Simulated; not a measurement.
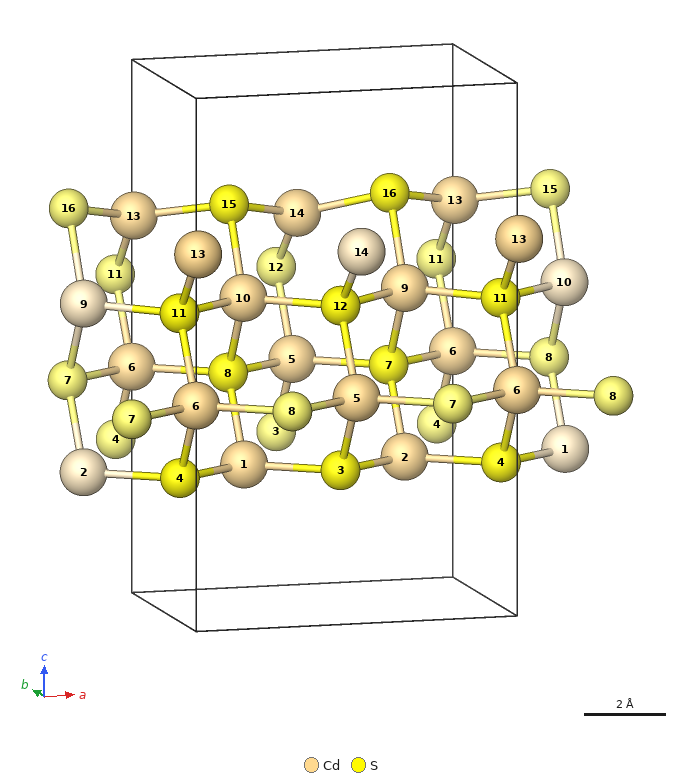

**Figure 1.** The structure as given in the input (ball-and-stick view of the cell of the calculation, with the vacuum cut short, seen slightly off an axis; neighbours outside the cell are drawn fainter; atoms are numbered from 1 in the order of the input). An atom can appear more than once, as a periodic image. Near neighbours in the periodic cell (some may lie outside the picture): Cd has 3 S at 2.46 to 2.53 Å; S has 3 Cd at 2.46 to 2.53 Å; Cd has 4 S at 2.52 to 2.59 Å; S has 4 Cd at 2.49 to 2.59 Å.

## Single-point calculation of CdS (part 1 of 2)

- system: CdS (slab, 16 atoms in the cell)
- method: DFT PBE+D3(BJ), scalar-relativistic, plane waves, PAW, no spin polarisation

The structure derives from an entry of the Crystallography Open Database. It belongs to a series of runs on one base structure; here: the slab at its places in the relaxed adsorbed structure. Figures and captions count atoms from 1; the log counts them from 0 in places.

**Input file**
```yaml
crystal:
  lattice:
    - [8.2750818194, 0.0, 0.0]
    - [0.0, 5.8513664694, 0.0]
    - [0.0, 0.0, 27.5212113646]
  atoms:
    - { symbol: Cd, position: [0.25, 0.5, 0.2906848792] }
    - { symbol: Cd, position: [0.75, 0.5, 0.2906848792] }
    - { symbol: S, position: [0.5, 0.25, 0.2906848792] }
    - { symbol: S, position: [0.0, 0.25, 0.2906848792] }
    - { symbol: Cd, position: [0.5, 0.0, 0.3658549154] }
    - { symbol: Cd, position: [0.0, 0.0, 0.3658549154] }
    - { symbol: S, position: [0.75, 0.75, 0.3658549154] }
    - { symbol: S, position: [0.25, 0.75, 0.3658549154] }
    - { symbol: Cd, position: [0.7519691258, 0.507453382, 0.4446581969] }
    - { symbol: Cd, position: [0.2477365751, 0.5007658068, 0.4430659308] }
    - { symbol: S, position: [-0.0014538079, 0.2503218227, 0.4414132342] }
    - { symbol: S, position: [0.5010974123, 0.2549792636, 0.441113234] }
    - { symbol: Cd, position: [-0.0034780337, -0.0499244217, 0.5059528232] }
    - { symbol: Cd, position: [0.5033104511, -0.0605710877, 0.5015949027] }
    - { symbol: S, position: [0.2498666221, 0.7335832232, 0.5201925782] }
    - { symbol: S, position: [0.7491350967, 0.7279098884, 0.5238620246] }
basis:
  ecutwfc: 420
kpoints:
  mp_grid: { grid: [2, 3, 1] }
hamiltonian:
  xc: pbe
  dispersion: d3bj
scf:
  occupations: { method: gaussian, width: 0.05 }
output:
  forces: true
  eigenvalues: true
  write_density: true
  volumetric_format: npy
efield:
  axis: 3
  dipole_correction: true
  ramp_width: 0.04
```

Machine: 4 threads of Intel Xeon (Sapphire Rapids), 16 GiB of memory available, shared host.

Command:
```bash
dft run input.yaml --threads 4 --pin off --max-ram 12288MiB --backend cpu --events-out ev --progress --plain --runs-dir out
```

**Log**
```
Engine: dft, x86_64-unknown-linux-gnu
Pseudopotentials: kind: paw
Pseudopotential: Cd, paw, valence charge 20, recommended cutoff 420 eV (normal), Cd.paw
Pseudopotential: S, paw, valence charge 6, recommended cutoff 420 eV (normal), S.paw
Functional definition: PBE
  parameter kappa = 0.804
  parameter beta = 0.06672455060314922
  exchange = pbe_x(kappa = kappa, mu = beta*pi^2/3)
  correlation = pbe_c(beta = beta)
Crystal: 16 atoms, lattice volume = 1332.592 Å³
Basis set: ecut = 420 eV, 25947 PW (Γ), exchange–correlation on 120×80×384 points (8 copies of the dense FFT grid, shifted against one another)
Bands: 125, of which v1, the nominal top of the filled ones, is band 104 counted from 1 (103 counted from 0)
Symmetry: 1 space group operations
Space group: P1 (ITA 1), of the structure as read, at distance tolerance 1.1e-4 Å
k-points: 4 of 6 (time reversal used)
Non-local potential: Cd, projectors of the file, l = 0: 3, l = 1: 2, l = 2: 2, l = 3: 1
Non-local potential: S, projectors of the file, l = 0: 2, l = 1: 2, l = 2: 2
PAW form: soft (Blöchl's): semilocal exchange-correlation on the pseudo side does not see the compensation charge
PAW one-centre angular grid: Cd, 590 points (default); XC on 64 Gauss nodes
PAW one-centre angular grid: S, 110 points (default); XC on 64 Gauss nodes
Initial density: superposition of atomic densities (neutral atoms: chi_scale 0, normalization atom), corrected by the library's trained network
Initial wavefunctions: pseudopotential atomic-orbital guess
Functional: x = pbe(κ = 0.804, μ = 0.2195149727645171), c = pbe(β = 0.06672455060314922)
SCF iter   1: F=—  HF=-73263.175597 eV  |F-HF|=—  |Δ(HF+E_count)|=         —  Δρ=8.12e-4  dr2=4.00e-2  ethr=1.77e-3  p=-0.102 e·Å  D=-1.38e-2 V/Å  ΔV_dip=0.38 eV  dr2_dipole=7.51e-4  V_vac-E_F(+/−)=5.01/4.63 eV  ⟨swp⟩=8.0  Hψ=2214  notcnv=0  defer=32
efield: sawtooth ramp at fractional position 0.8873 (placed from the atoms, in the widest stretch of the axis that holds none; the zero of the levels goes with the place), width 0.0400; the density the first Hamiltonian is built on has a dipole p = -0.102 e·Å; the dipole correction subtracts the counter field D = -1.38e-2 V/Å, which shifts the + side's vacuum level by +0.38 eV against the − side's; the planar-averaged density in the ramp window peaks in size at 7.1e-8 e/Å³
preconditioner: auto → Resta (q_TF=auto, 2.002 Å⁻¹)  ε∞=2.3  [insulator: Δε(μ)=1.297 eV  Ē_g=10.755 eV  σ=0.050 eV  W_gap=1.00  n_scr=182 (ndim 8)  ℏωp=12.2 eV  f_vac=0.672  D(μ)=0.00/eV (n_scr^D=0)  ε∞_Penn≈2.3  vacuum switching on, ρ_ref=8.4e-3 e/Å³]
SCF iter   2: F=—  HF=-73263.174036 eV  |F-HF|=—  |Δ(HF+E_count)|=   1.56e-3  Δρ=4.77e-4  dr2=6.05e-3  ethr=1.92e-5  p=-0.133 e·Å  D=-1.81e-2 V/Å  ΔV_dip=0.50 eV  dr2_dipole=6.52e-5  V_vac-E_F(+/−)=5.14/4.64 eV  ⟨swp⟩=2.0  Hψ=867  notcnv=0  defer=63
SCF iter   3: F=—  HF=-73263.173622 eV  |F-HF|=—  |Δ(HF+E_count)|=   4.14e-4  Δρ=1.84e-4  dr2=6.20e-4  ethr=2.91e-6  p=-0.129 e·Å  D=-1.75e-2 V/Å  ΔV_dip=0.48 eV  dr2_dipole=4.75e-5  V_vac-E_F(+/−)=5.12/4.63 eV  ⟨swp⟩=2.0  Hψ=707  notcnv=0  defer=63
SCF iter   4: F=—  HF=-73263.174300 eV  |F-HF|=—  |Δ(HF+E_count)|=   6.78e-4  Δρ=7.05e-5  dr2=2.57e-4  ethr=2.98e-7  p=-0.143 e·Å  D=-1.95e-2 V/Å  ΔV_dip=0.54 eV  dr2_dipole=5.06e-5  V_vac-E_F(+/−)=5.15/4.61 eV  ⟨swp⟩=2.0  Hψ=723  notcnv=0  defer=63
SCF iter   5: F=—  HF=-73263.174325 eV  |F-HF|=—  |Δ(HF+E_count)|=   2.55e-5  Δρ=2.96e-5  dr2=1.35e-5  ethr=1.23e-7  p=-0.140 e·Å  D=-1.90e-2 V/Å  ΔV_dip=0.52 eV  dr2_dipole=8.57e-7  V_vac-E_F(+/−)=5.14/4.62 eV  ⟨swp⟩=2.0  Hψ=528  notcnv=0  defer=63
SCF iter   6: F=—  HF=-73263.174931 eV  |F-HF|=—  |Δ(HF+E_count)|=   6.06e-4  Δρ=1.08e-5  dr2=2.71e-6  ethr=6.50e-9  p=-0.141 e·Å  D=-1.92e-2 V/Å  ΔV_dip=0.53 eV  dr2_dipole=1.49e-7  V_vac-E_F(+/−)=5.14/4.62 eV  ⟨swp⟩=2.0  Hψ=756  notcnv=0  defer=65
SCF iter   7: F=—  HF=-73263.174932 eV  |F-HF|=—  |Δ(HF+E_count)|=   3.49e-7  Δρ=3.73e-6  dr2=2.01e-7  ethr=1.30e-9  p=-0.141 e·Å  D=-1.92e-2 V/Å  ΔV_dip=0.53 eV  dr2_dipole=2.98e-11  V_vac-E_F(+/−)=5.14/4.62 eV  ⟨swp⟩=2.0  Hψ=574  notcnv=0  defer=65
SCF iter   8: F=-73263.174932 eV  HF=-73263.174932 eV  |F-HF|=8.18e-9  |Δ(HF+E_count)|=   2.84e-7  Δρ=7.79e-7  dr2=1.03e-8  ethr=4.81e-11  p=-0.141 e·Å  D=-1.92e-2 V/Å  ΔV_dip=0.53 eV  dr2_dipole=1.06e-10  V_vac-E_F(+/−)=5.14/4.62 eV  ⟨swp⟩=20.5  Hψ=2814  notcnv=0
SCF 1 converged in 8 iterations: F = -73263.174932 eV  dr2 = 1.03e-8
  greatest PAW one-centre occupation: 1.000 electrons in one spin orbital (limit 2), on the Cd atom at site 13 (counted from 0), in its partial waves of l = 0
```

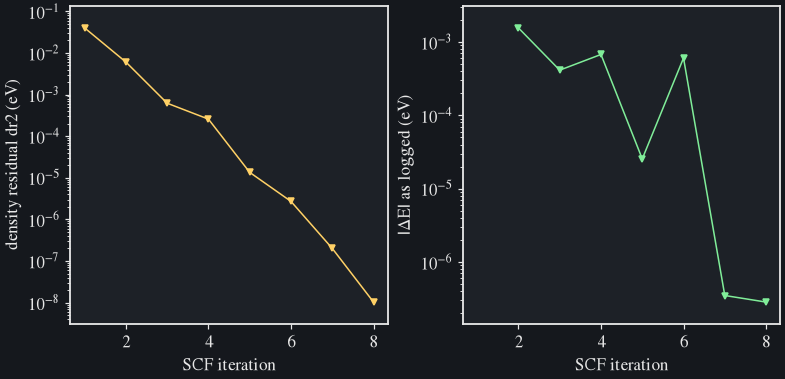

**Figure 2.** Convergence of the self-consistent field: density residual dr2 and size of the energy change against the SCF iteration. The residual falls at every step.

```
SCF converged after 8 iterations
Free energy (F): -73263.174932 eV
Harris-Foulkes:  -73263.174932 eV  (|F-HF|=8.18e-9)
Internal energy: -73263.174932 eV  (E = F + TS)
E sigma→0 (E₀):  -73263.174932 eV
Fermi energy:    -1.182729 eV
Dipole field:    D = -0.019184 V/Å  (p = -0.141281 e·Å, saw-weighted, corrected)
Work function:   Φ+ = 5.1447 eV   Φ− = 4.6167 eV
Levels:          The Fermi level and band energies are counted from a zero that moves with the ramp; work functions are not
--- Per-component energies (eV) ---
  E_band       = -5865.193747
  E_kinetic    = 4886.395103
  E_local      = -221511.931550  (includes V_loc(G=0)·N_el)
  E_nonlocal   = 496.795677
  E_hartree    = 108546.250210
  E_xc         = -2185.831891
  E_vxc        = -2465.342492  (∫ρ·V_xc dr)
  E_paw        = -37470.208913  (= ΣΔE_a)
  E_vpaw       = -4363.032611  (= ΣTr[D̂ρ^β])
  E_aug_tail   = 0.000124  (compensation charges beyond the density's cutoff)
  E_efield     = 0.001355  (sawtooth field / dipole correction)
  E_vefield    = -0.582228  (∫n·V_field dr)
  E_ewald      = 73978.912601
  E_disp       = -3.557650  (pairwise vdW)
  E_smearing   = -0.000000  (= −TS)
  E_closure    = -0.000000  (closes the sum)
  Σ components = -73263.174932   (vs F -73263.174932, Δ=0.00e0)
--- Forces (eV/Å), atoms counted from 1 ---
  atom   1  Cd     0.00431777    -0.85650229     0.79623699
  atom   2  Cd    -0.00432901    -0.87604234     0.80347941
  atom   3  S     -0.00133651     0.47358607    -0.66230632
  atom   4  S      0.00129760     0.47265876    -0.64628308
  atom   5  Cd     0.00688476     0.27250042    -0.11023187
  atom   6  Cd    -0.00659061     0.22808149    -0.12810478
  atom   7  S      0.00254330     0.12459479     0.00152476
  atom   8  S     -0.00386431     0.14500728    -0.09576544
  atom   9  Cd    -0.02283118    -0.00309796    -0.03534908
  atom  10  Cd     0.02434920     0.04061848     0.04195324
  atom  11  S     -0.02701117     0.03503848     0.09977773
  atom  12  S      0.02232816     0.02755003     0.02755436
  atom  13  Cd     0.07240337    -0.17180574    -0.21743610
  atom  14  Cd    -0.10788258    -0.00648841    -0.04459744
  atom  15  S     -0.03436782     0.04622405     0.13769528
  atom  16  S      0.07409074     0.04808082     0.03187845
  max |Σ_I F_I| component: 2.61e-5 eV/Å
--- Band table (eV) ---
  k-point 0: bands = ["-103.3734", "-103.3668", "-103.3060", "-103.2817", "-103.1639", "-103.1204", "-103.0951", "-103.0931", "-64.5278", "-64.5218", "-64.4729", "-64.4508", "-64.4073", "-64.3999", "-64.3918", "-64.3854", "-64.3358", "-64.3164", "-64.3095", "-64.2918", "-64.2458", "-64.2422", "-64.2182", "-64.2025", "-64.1962", "-64.1780", "-64.1756", "-64.1745", "-64.1671", "-64.1656", "-64.1587", "-64.1549", "-14.0381", "-13.7573", "-13.7349", "-13.6944", "-13.3859", "-13.2219", "-13.1027", "-12.9895", "-9.6078", "-9.5495", "-9.5353", "-9.5012", "-9.4569", "-9.4505", "-9.4481", "-9.4121", "-9.4021", "-9.3845", "-9.3804", "-9.3649", "-9.3617", "-9.3534", "-9.3346", "-9.2870", "-9.2729", "-9.2656", "-9.2607", "-9.2507", "-9.2236", "-9.2124", "-9.2045", "-9.1938", "-9.1631", "-9.1469", "-9.1331", "-9.1096", "-9.0908", "-9.0610", "-9.0387", "-9.0220", "-9.0081", "-8.9906", "-8.8446", "-8.8222", "-8.7684", "-8.7365", "-8.7102", "-8.6264", "-5.5606", "-5.4735", "-5.4301", "-5.2874", "-5.1191", "-5.0613", "-4.5224", "-3.9634", "-3.8946", "-3.7164", "-3.5611", "-3.4511", "-3.4168", "-3.2974", "-3.2207", "-3.1435", "-3.1214", "-2.7867", "-2.6210", "-2.2436", "-2.2076", "-2.0626", "-2.0409", "-1.8422", "-0.5232", "0.5887", "0.8810", "1.4980", "1.8546", "2.0845", "2.0901", "2.4428", "2.5982", "2.6597", "2.7064", "3.0166", "3.1064", "3.2101", "3.5019", "3.6534", "3.9397", "4.3132", "4.4511", "4.6010", "4.6807"]
```

Time and hardware: the PBE+D3(BJ) single point behind this (16 atoms in its input) took 14 s of wall time on 4 threads of Intel Xeon Platinum 8488C (Sapphire Rapids). The machine was shared, and the program was a development build.
